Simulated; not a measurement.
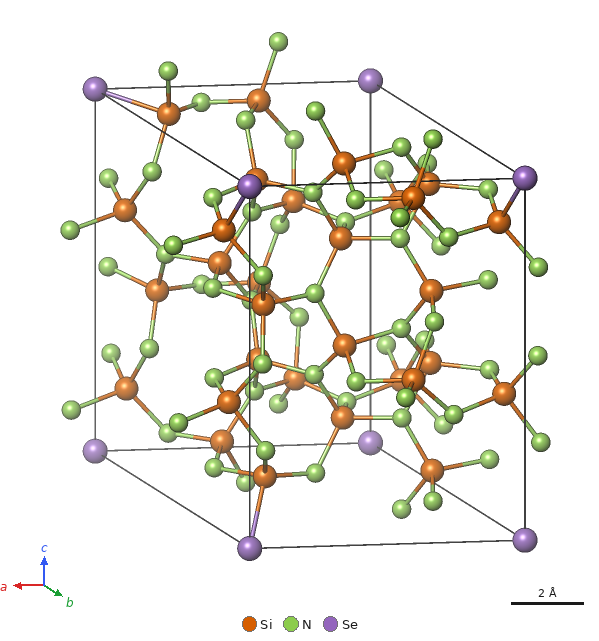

Structure drawing (ball-and-stick), viewed from a general direction. The parallelepiped is the simulation cell. A few atoms beyond the faces are included.

Size of the cell: a = 7.75 Å, b = 7.75 Å, c = 11.24 Å, α = 90.00°, β = 90.00°, γ = 120.00°.

Contacts drawn as bonds: N–Si up to 2.11 Å, Se–Si up to 2.68 Å (cut-off distances).

The composition is Si24SeN31.

### What is N bonded to?

Three Si at about 1.7 to 1.8 Å.

### Describe the bonded network.

The bonds build a three-dimensional framework.

Provenance: a structure listed in the Materials Project, repeated into a supercell with a point defect put in. The atoms were relaxed in a fixed cell with DFT, PBE, plane-wave PAW, scalar-relativistic.

At this level of theory the cell isn't at rest (compressed, at 12 GPa), so its distances can differ from those at equilibrium, the more so the softer the solid.

Time and hardware: the run behind this (56 atoms in its input) took 9.9 min (wall time) on one thread of AMD EPYC 9R14 (Zen 4). The host was shared, and the program was a development build.
